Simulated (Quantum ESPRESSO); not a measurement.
Geometry relaxation, with input and output: Bi (part 2 of 4)

Continued. System: Bi (R-3m, 2 atoms in the cell). Method: Kohn-Sham DFT of a periodic cell, PBE with D3(BJ), spin-orbit coupling, PSlibrary FR PAW PBE, no spin polarisation (Quantum ESPRESSO 7.5); cutoff 680.28 eV, 4×4×4 k-mesh, fermi-dirac of 0.025 eV. The structure derives from an entry of the Crystallography Open Database.

Geometry of the input (Å; fractional positions):
```
2.2675  1.3091  3.9380
-2.2675  1.3091  3.9380
0.0000  -2.6183  3.9380
Bi 0.7660  0.7660  0.7660
Bi 0.2340  0.2340  0.2340
```

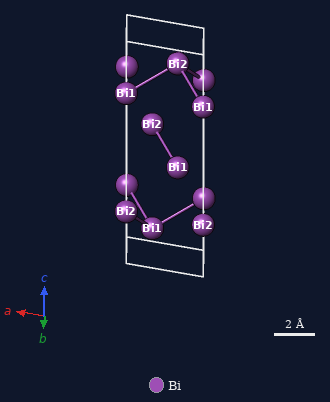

**Figure 1.** The input geometry (ball-and-stick view of the cell 3 times as large as that of the calculation, set on its symmetry axes, seen at an oblique angle; atoms are numbered from 1 in the order of the input). An atom can appear more than once, as a periodic image.

**What the program printed, continued**
```
   -14.4346 -14.4346 -14.4077 -14.4077 -14.3807 -14.3807 -14.3572 -14.3572
   -11.5159 -11.5159 -11.4675 -11.4675 -11.4341 -11.4341 -11.3834 -11.3834
   -11.3556 -11.3556 -11.2998 -11.2998  -1.3560  -1.3560   0.0375   0.0375
     5.9579   5.9579   6.7837   6.7837   8.0315   8.0315  11.7832  11.7832
    13.1670  13.1670  13.9073  13.9073  14.7813  14.7813  18.1643  18.1643
    19.2447  19.2447  19.7076  19.7077

          k =-0.2607 0.4515 0.0000 (  2828 PWs)   bands (ev):

   -14.4332 -14.4332 -14.3986 -14.3986 -14.3896 -14.3896 -14.3589 -14.3589
   -11.5125 -11.5125 -11.4674 -11.4674 -11.4258 -11.4258 -11.3978 -11.3978
   -11.3466 -11.3466 -11.3074 -11.3074  -1.6627  -1.6627   0.2089   0.2089
     6.1482   6.1482   7.8724   7.8724   8.8875   8.8875  10.4885  10.4885
    11.4500  11.4500  14.2065  14.2065  15.4068  15.4068  16.8904  16.8904
    18.2599  18.2599  18.9271  18.9271

          k = 0.5214 0.3010-0.4003 (  2828 PWs)   bands (ev):

   -14.4430 -14.4430 -14.4156 -14.4156 -14.3719 -14.3719 -14.3534 -14.3534
   -11.5350 -11.5350 -11.4718 -11.4718 -11.4400 -11.4400 -11.3841 -11.3841
   -11.3495 -11.3495 -11.2706 -11.2706  -1.3122  -1.3122   0.5198   0.5198
     4.9704   4.9704   6.0318   6.0318   7.4252   7.4252  12.1090  12.1090
    13.8891  13.8891  16.0100  16.0100  16.4426  16.4426  19.3524  19.3524
    19.7037  19.7037  19.9512  19.9512

          k = 0.0000 0.0000 0.3002 (  2834 PWs)   bands (ev):

   -14.4349 -14.4349 -14.4188 -14.4188 -14.3718 -14.3718 -14.3679 -14.3679
   -11.5211 -11.5211 -11.4946 -11.4946 -11.4910 -11.4910 -11.3189 -11.3189
   -11.3133 -11.3133 -11.3059 -11.3059  -2.7115  -2.7115   1.3686   1.3686
     7.3371   7.3371   9.0650   9.0650   9.5121   9.5121  10.2590  10.2590
    11.9371  11.9371  12.2541  12.2541  15.0988  15.0988  16.5541  16.5541
    16.5812  16.5812  18.6155  18.6155

          k =-0.0000 0.9031 0.0000 (  2828 PWs)   bands (ev):

   -14.4290 -14.4290 -14.4146 -14.4146 -14.3727 -14.3727 -14.3670 -14.3670
   -11.5059 -11.5059 -11.4928 -11.4928 -11.4404 -11.4404 -11.3698 -11.3698
   -11.3292 -11.3292 -11.3166 -11.3166  -1.9077  -1.9077   0.4256   0.4256
     6.0987   6.0987   8.0081   8.0081   9.2539   9.2539  10.5394  10.5394
    11.6587  11.6587  14.2812  14.2812  15.8263  15.8263  16.8846  16.8846
    17.5585  17.5585  18.6266  18.6266

          k =-0.0000 0.6020 0.1001 (  2832 PWs)   bands (ev):

   -14.4334 -14.4334 -14.4114 -14.4114 -14.3758 -14.3758 -14.3599 -14.3599
   -11.5165 -11.5165 -11.4663 -11.4663 -11.4318 -11.4318 -11.3898 -11.3898
   -11.3536 -11.3536 -11.2987 -11.2987  -1.3334  -1.3334  -0.0065  -0.0065
     6.0405   6.0405   6.7497   6.7497   8.1133   8.1133  11.6983  11.6983
    13.1171  13.1171  13.7155  13.7155  14.5206  14.5206  18.5819  18.5819
    19.4702  19.4702  19.8965  19.8965

          k = 0.7821 0.4515-0.3002 (  2841 PWs)   bands (ev):

   -14.4339 -14.4339 -14.4132 -14.4132 -14.3742 -14.3742 -14.3620 -14.3620
   -11.5193 -11.5193 -11.4758 -11.4758 -11.4473 -11.4473 -11.3684 -11.3684
   -11.3448 -11.3448 -11.2986 -11.2986  -1.6663  -1.6663   0.3104   0.3104
     5.9147   5.9147   6.9973   6.9973   8.2571   8.2571  11.8320  11.8320
    13.2868  13.2868  14.1728  14.1728  14.7490  14.7490  18.1987  18.1987
    19.0676  19.0676  19.9550  19.9551

          k = 0.7821 0.1505-0.2001 (  2826 PWs)   bands (ev):

   -14.4350 -14.4350 -14.4148 -14.4148 -14.3744 -14.3744 -14.3561 -14.3561
   -11.5146 -11.5146 -11.4818 -11.4818 -11.4298 -11.4298 -11.3802 -11.3802
   -11.3456 -11.3456 -11.3038 -11.3038  -0.9280  -0.9280  -0.2029  -0.2029
     5.4609   5.4609   5.6601   5.6601   9.3295   9.3295  10.5105  10.5105
    14.5538  14.5538  15.1368  15.1368  15.6662  15.6662  16.3686  16.3686
    20.1226  20.1226  20.2992  20.2993

          k =-0.0000 0.0000-0.6004 (  2890 PWs)   bands (ev):

   -14.4262 -14.4262 -14.4041 -14.4041 -14.3768 -14.3768 -14.3768 -14.3768
   -11.5020 -11.5020 -11.4699 -11.4699 -11.4590 -11.4590 -11.3564 -11.3564
   -11.3387 -11.3387 -11.3323 -11.3323  -1.9200  -1.9200   0.0092   0.0092
     7.9815   7.9815   8.4450   8.4450   9.9052   9.9052  10.1535  10.1535
    10.8578  10.8578  11.0846  11.0846  16.8791  16.8791  18.7698  18.7698
    19.0307  19.0339  19.1488  19.3976

     the Fermi energy is     9.7901 ev

!    total energy              =   -1828.89100305 Ry
     total all-electron energy =    -86326.527134 Ry
     estimated scf accuracy    <          3.3E-11 Ry
     smearing contrib. (-TS)   =      -0.00015489 Ry
     internal energy E=F+TS    =   -1828.89084816 Ry

     The total energy is F=E-TS. E is the sum of the following terms:
     one-electron contribution =    -102.13648924 Ry
     hartree contribution      =      73.03354978 Ry
     xc contribution           =     -64.51208633 Ry
     ewald contribution        =    -205.30856341 Ry
     DFT-D3 Dispersion         =      -0.06373303 Ry
     one-center paw contrib.   =   -1529.90352594 Ry

     convergence has been achieved in   7 iterations

     Forces acting on atoms (cartesian axes, Ry/au):

     atom    1 type  1   force =    -0.00000000    0.00000000    0.00158698
     atom    2 type  1   force =     0.00000000   -0.00000000   -0.00158698

     Total force =     0.002244     Total SCF correction =     0.000017
     Energy error            =      6.8E-06 Ry
     Gradient error          =      1.6E-03 Ry/Bohr

     number of scf cycles    =   2
     number of bfgs steps    =   1

     energy             old  =   -1828.8909962423 Ry
     energy             new  =   -1828.8910030493 Ry

     CASE: energy            _new < energy            _old

     WARNING: bfgs curvature condition failed, Theta= 0.974
     new trust radius        =       0.0021261216 bohr
     new conv_thr            =            4.0E-12 Ry

ATOMIC_POSITIONS (crystal)
Bi               0.7661818105        0.7661818105        0.7661818105
Bi               0.2338181895        0.2338181895        0.2338181895

     NEW-OLD atomic charge density approx. for the potential

     Self-consistent Calculation

     iteration #  1     ecut=    50.00 Ry     beta= 0.50
     Davidson diagonalization with overlap
     ethr =  1.00E-06,  avg # of iterations =  4.0

     Threshold (ethr) on eigenvalues was too large:
     Diagonalizing with lowered threshold

     Davidson diagonalization with overlap
     ethr =  5.10E-09,  avg # of iterations =  3.9

     total energy              =   -1828.89100816 Ry
     estimated scf accuracy    <       0.00000145 Ry

     iteration #  2     ecut=    50.00 Ry     beta= 0.50
     Davidson diagonalization with overlap
     ethr =  4.82E-09,  avg # of iterations =  2.0

     total energy              =   -1828.89100847 Ry
     estimated scf accuracy    <       0.00000002 Ry

     iteration #  3     ecut=    50.00 Ry     beta= 0.50
     Davidson diagonalization with overlap
     ethr =  5.12E-11,  avg # of iterations =  3.4

     total energy              =   -1828.89100876 Ry
     estimated scf accuracy    <       0.00000011 Ry

     iteration #  4     ecut=    50.00 Ry     beta= 0.50
     Davidson diagonalization with overlap
     ethr =  5.12E-11,  avg # of iterations =  3.0

     total energy              =   -1828.89100888 Ry
     estimated scf accuracy    <       0.00000005 Ry

     iteration #  5     ecut=    50.00 Ry     beta= 0.50
     Davidson diagonalization with overlap
     ethr =  5.12E-11,  avg # of iterations =  3.0

     total energy              =   -1828.89100894 Ry
     estimated scf accuracy    <          8.8E-09 Ry

     iteration #  6     ecut=    50.00 Ry     beta= 0.50
     Davidson diagonalization with overlap
     ethr =  2.93E-11,  avg # of iterations =  2.2

     total energy              =   -1828.89100894 Ry
     estimated scf accuracy    <          9.2E-10 Ry

     iteration #  7     ecut=    50.00 Ry     beta= 0.50
     Davidson diagonalization with overlap
     ethr =  3.08E-12,  avg # of iterations =  3.0

     total energy              =   -1828.89100894 Ry
     estimated scf accuracy    <          4.0E-11 Ry

     iteration #  8     ecut=    50.00 Ry     beta= 0.50
     Davidson diagonalization with overlap
     ethr =  1.34E-13,  avg # of iterations =  2.9

     End of self-consistent calculation

          k = 0.0000 0.0000 0.0000 (  2819 PWs)   bands (ev):

   -14.4427 -14.4427 -14.4300 -14.4300 -14.3683 -14.3683 -14.3630 -14.3630
   -11.5360 -11.5360 -11.5152 -11.5152 -11.5131 -11.5131 -11.2935 -11.2935
   -11.2920 -11.2920 -11.2831 -11.2831  -3.1741  -3.1741   2.5498   2.5498
     6.9074   6.9074   9.1329   9.1329   9.3424   9.3424  10.8038  10.8038
    13.1984  13.1984  13.5679  13.5679  15.4875  15.4875  15.6542  15.6542
    15.8011  15.8011  15.9995  15.9995

          k = 0.0000-0.3010 0.1001 (  2824 PWs)   bands (ev):

   -14.4320 -14.4320 -14.4207 -14.4207 -14.3716 -14.3716 -14.3663 -14.3663
   -11.5175 -11.5175 -11.5071 -11.5071 -11.4627 -11.4627 -11.3488 -11.3488
   -11.3160 -11.3160 -11.2954 -11.2954  -2.5920  -2.5920   1.3169   1.3169
     7.2142   7.2142   8.7960   8.7960   9.3405   9.3405  10.2398  10.2398
    11.7515  11.7515  12.2167  12.2167  15.1374  15.1374  16.0098  16.0098
    16.6157  16.6157  19.0566  19.0566

          k =-0.0000 0.6020-0.2001 (  2812 PWs)   bands (ev):

   -14.4213 -14.4213 -14.4062 -14.4062 -14.3799 -14.3799 -14.3694 -14.3694
   -11.4905 -11.4905 -11.4635 -11.4635 -11.4110 -11.4110 -11.4094 -11.4094
   -11.3528 -11.3528 -11.3349 -11.3349  -1.2313  -1.2313  -0.5880  -0.5880
     7.8850   7.8850   7.9317   7.9317   9.7186   9.7186   9.8011   9.8011
    10.6347  10.6347  11.0406  11.0406  17.3654  17.3654  18.2515  18.2515
    19.0417  19.0417  19.2189  19.2189

          k =-0.2607-0.1505 0.2001 (  2828 PWs)   bands (ev):

   -14.4408 -14.4408 -14.4124 -14.4124 -14.3784 -14.3784 -14.3590 -14.3590
   -11.5331 -11.5331 -11.4909 -11.4909 -11.4602 -11.4602 -11.3640 -11.3640
   -11.3214 -11.3214 -11.2773 -11.2773  -2.4588  -2.4588   1.3847   1.3847
     6.5018   6.5018   7.6736   7.6736   8.3677   8.3677  11.9882  11.9882
    12.3079  12.3079  13.5380  13.5380  14.8938  14.8938  17.2394  17.2394
    17.5880  17.5880  17.8220  17.8220

          k =-0.2607 0.7526-0.1001 (  2820 PWs)   bands (ev):

   -14.4347 -14.4347 -14.4078 -14.4078 -14.3807 -14.3807 -14.3572 -14.3572
   -11.5163 -11.5163 -11.4678 -11.4678 -11.4341 -11.4341 -11.3835 -11.3835
   -11.3554 -11.3554 -11.2996 -11.2996  -1.3577  -1.3577   0.0375   0.0375
     5.9563   5.9563   6.7849   6.7849   8.0321   8.0321  11.7848  11.7848
    13.1666  13.1666  13.9084  13.9084  14.7824  14.7824  18.1649  18.1649
    19.2437  19.2437  19.7094  19.7094

          k =-0.2607 0.4515 0.0000 (  2828 PWs)   bands (ev):

   -14.4333 -14.4333 -14.3987 -14.3987 -14.3896 -14.3896 -14.3588 -14.3588
   -11.5128 -11.5128 -11.4677 -11.4677 -11.4258 -11.4258 -11.3978 -11.3978
   -11.3463 -11.3463 -11.3071 -11.3071  -1.6639  -1.6639   0.2085   0.2085
     6.1471   6.1471   7.8724   7.8724   8.8855   8.8855  10.4934  10.4934
    11.4529  11.4529  14.2042  14.2042  15.4060  15.4060  16.8937  16.8937
    18.2592  18.2592  18.9273  18.9273

          k = 0.5214 0.3010-0.4003 (  2828 PWs)   bands (ev):

   -14.4431 -14.4431 -14.4157 -14.4157 -14.3718 -14.3718 -14.3533 -14.3533
   -11.5352 -11.5352 -11.4721 -11.4721 -11.4399 -11.4399 -11.3842 -11.3842
   -11.3494 -11.3494 -11.2704 -11.2704  -1.3136  -1.3136   0.5187   0.5187
     4.9719   4.9719   6.0324   6.0324   7.4256   7.4256  12.1042  12.1042
    13.8934  13.8934  16.0135  16.0135  16.4441  16.4441  19.3505  19.3505
    19.7022  19.7022  19.9505  19.9505

          k = 0.0000 0.0000 0.3002 (  2834 PWs)   bands (ev):

   -14.4351 -14.4351 -14.4188 -14.4188 -14.3718 -14.3718 -14.3679 -14.3679
   -11.5215 -11.5215 -11.4949 -11.4949 -11.4911 -11.4911 -11.3188 -11.3188
   -11.3130 -11.3130 -11.3056 -11.3056  -2.7139  -2.7139   1.3716   1.3716
     7.3360   7.3360   9.0618   9.0618   9.5103   9.5103  10.2620  10.2620
    11.9371  11.9371  12.2547  12.2547  15.0983  15.0983  16.5553  16.5553
    16.5820  16.5820  18.6144  18.6144

          k =-0.0000 0.9031 0.0000 (  2828 PWs)   bands (ev):

   -14.4292 -14.4292 -14.4147 -14.4147 -14.3726 -14.3726 -14.3670 -14.3670
   -11.5062 -11.5062 -11.4931 -11.4931 -11.4406 -11.4406 -11.3697 -11.3697
   -11.3290 -11.3290 -11.3162 -11.3162  -1.9107  -1.9107   0.4283   0.4283
     6.0978   6.0978   8.0063   8.0063   9.2523   9.2523  10.5421  10.5421
    11.6605  11.6605  14.2805  14.2805  15.8275  15.8275  16.8843  16.8843
    17.5590  17.5590  18.6264  18.6264

          k =-0.0000 0.6020 0.1001 (  2832 PWs)   bands (ev):

   -14.4335 -14.4335 -14.4115 -14.4115 -14.3757 -14.3757 -14.3598 -14.3598
   -11.5168 -11.5168 -11.4667 -11.4667 -11.4317 -11.4317 -11.3899 -11.3899
   -11.3533 -11.3533 -11.2985 -11.2985  -1.3349  -1.3349  -0.0067  -0.0067
     6.0412   6.0412   6.7493   6.7493   8.1131   8.1131  11.6977  11.6977
    13.1175  13.1175  13.7185  13.7185  14.5240  14.5240  18.5802  18.5802
    19.4676  19.4676  19.8940  19.8940

          k = 0.7821 0.4515-0.3002 (  2841 PWs)   bands (ev):

   -14.4341 -14.4341 -14.4133 -14.4133 -14.3742 -14.3742 -14.3620 -14.3620
   -11.5196 -11.5196 -11.4762 -11.4762 -11.4473 -11.4473 -11.3683 -11.3683
   -11.3444 -11.3444 -11.2984 -11.2984  -1.6701  -1.6701   0.3141   0.3141
     5.9122   5.9122   6.9982   6.9982   8.2579   8.2579  11.8305  11.8305
    13.2854  13.2854  14.1730  14.1730  14.7526  14.7526  18.1997  18.1997
    19.0680  19.0680  19.9566  19.9566

          k = 0.7821 0.1505-0.2001 (  2826 PWs)   bands (ev):

   -14.4351 -14.4351 -14.4148 -14.4148 -14.3744 -14.3744 -14.3560 -14.3560
   -11.5150 -11.5150 -11.4819 -11.4819 -11.4299 -11.4299 -11.3802 -11.3802
   -11.3454 -11.3454 -11.3036 -11.3036  -0.9310  -0.9310  -0.2017  -0.2017
     5.4605   5.4605   5.6610   5.6610   9.3274   9.3274  10.5145  10.5145
    14.5511  14.5511  15.1340  15.1340  15.6700  15.6700  16.3731  16.3731
    20.1205  20.1205  20.2978  20.2978

          k =-0.0000 0.0000-0.6004 (  2890 PWs)   bands (ev):

   -14.4265 -14.4265 -14.4042 -14.4042 -14.3767 -14.3767 -14.3767 -14.3767
   -11.5026 -11.5026 -11.4703 -11.4703 -11.4592 -11.4592 -11.3561 -11.3561
   -11.3383 -11.3383 -11.3319 -11.3319  -1.9254  -1.9254   0.0156   0.0156
     7.9779   7.9779   8.4425   8.4425   9.9013   9.9013  10.1544  10.1544
    10.8621  10.8621  11.0876  11.0876  16.8744  16.8744  18.7754  18.7754
    19.0306  19.0329  19.1487  19.3986

     the Fermi energy is     9.7894 ev

!    total energy              =   -1828.89100894 Ry
     total all-electron energy =    -86326.527140 Ry
     estimated scf accuracy    <          1.3E-12 Ry
     smearing contrib. (-TS)   =      -0.00015532 Ry
     internal energy E=F+TS    =   -1828.89085362 Ry

     The total energy is F=E-TS. E is the sum of the following terms:
     one-electron contribution =    -102.16271842 Ry
     hartree contribution      =      73.04677161 Ry
     xc contribution           =     -64.51247007 Ry
     ewald contribution        =    -205.29507746 Ry
     DFT-D3 Dispersion         =      -0.06373335 Ry
     one-center paw contrib.   =   -1529.90362593 Ry

     convergence has been achieved in   8 iterations

     Forces acting on atoms (cartesian axes, Ry/au):

     atom    1 type  1   force =     0.00000000    0.00000000    0.00119183
     atom    2 type  1   force =    -0.00000000   -0.00000000   -0.00119183

     Total force =     0.001686     Total SCF correction =     0.000009
     Energy error            =      5.9E-06 Ry
     Gradient error          =      1.2E-03 Ry/Bohr

     number of scf cycles    =   3
     number of bfgs steps    =   2

     energy             old  =   -1828.8910030493 Ry
     energy             new  =   -1828.8910089445 Ry

     CASE: energy            _new < energy            _old

     new trust radius        =       0.0031891824 bohr
     new conv_thr            =            4.0E-12 Ry

ATOMIC_POSITIONS (crystal)
Bi               0.7663246615        0.7663246615        0.7663246615
Bi               0.2336753385        0.2336753385        0.2336753385

     NEW-OLD atomic charge density approx. for the potential

     Self-consistent Calculation

     iteration #  1     ecut=    50.00 Ry     beta= 0.50
     Davidson diagonalization with overlap
     ethr =  1.00E-06,  avg # of iterations =  5.0

     Threshold (ethr) on eigenvalues was too large:
     Diagonalizing with lowered threshold

     Davidson diagonalization with overlap
     ethr =  1.14E-08,  avg # of iterations =  2.1

     total energy              =   -1828.89101291 Ry
     estimated scf accuracy    <       0.00000327 Ry

     iteration #  2     ecut=    50.00 Ry     beta= 0.50
     Davidson diagonalization with overlap
     ethr =  1.09E-08,  avg # of iterations =  2.0

     total energy              =   -1828.89101357 Ry
     estimated scf accuracy    <       0.00000003 Ry

     iteration #  3     ecut=    50.00 Ry     beta= 0.50
     Davidson diagonalization with overlap
     ethr =  1.15E-10,  avg # of iterations =  3.0

     total energy              =   -1828.89101424 Ry
     estimated scf accuracy    <       0.00000025 Ry

     iteration #  4     ecut=    50.00 Ry     beta= 0.50
     Davidson diagonalization with overlap
     ethr =  1.15E-10,  avg # of iterations =  3.0

     total energy              =   -1828.89101451 Ry
     estimated scf accuracy    <       0.00000011 Ry

     iteration #  5     ecut=    50.00 Ry     beta= 0.50
     Davidson diagonalization with overlap
     ethr =  1.15E-10,  avg # of iterations =  3.0

     total energy              =   -1828.89101463 Ry
     estimated scf accuracy    <       0.00000002 Ry

     iteration #  6     ecut=    50.00 Ry     beta= 0.50
     Davidson diagonalization with overlap
     ethr =  6.64E-11,  avg # of iterations =  2.1

     total energy              =   -1828.89101464 Ry
     estimated scf accuracy    <          2.0E-09 Ry

     iteration #  7     ecut=    50.00 Ry     beta= 0.50
     Davidson diagonalization with overlap
     ethr =  6.67E-12,  avg # of iterations =  3.0

     total energy              =   -1828.89101465 Ry
     estimated scf accuracy    <          7.9E-11 Ry

     iteration #  8     ecut=    50.00 Ry     beta= 0.50
     Davidson diagonalization with overlap
     ethr =  2.62E-13,  avg # of iterations =  2.4

     End of self-consistent calculation

          k = 0.0000 0.0000 0.0000 (  2819 PWs)   bands (ev):
```

Time and hardware: the PBE+D3(BJ) relaxation with spin-orbit coupling behind this (2 atoms in its input) took 6.3 min of wall time on one thread of AMD EPYC 7B13 (Zen 3). Launch command: `OMP_NUM_THREADS=1 pw.x -in pw.in > pw.out`. The host was shared with other jobs.
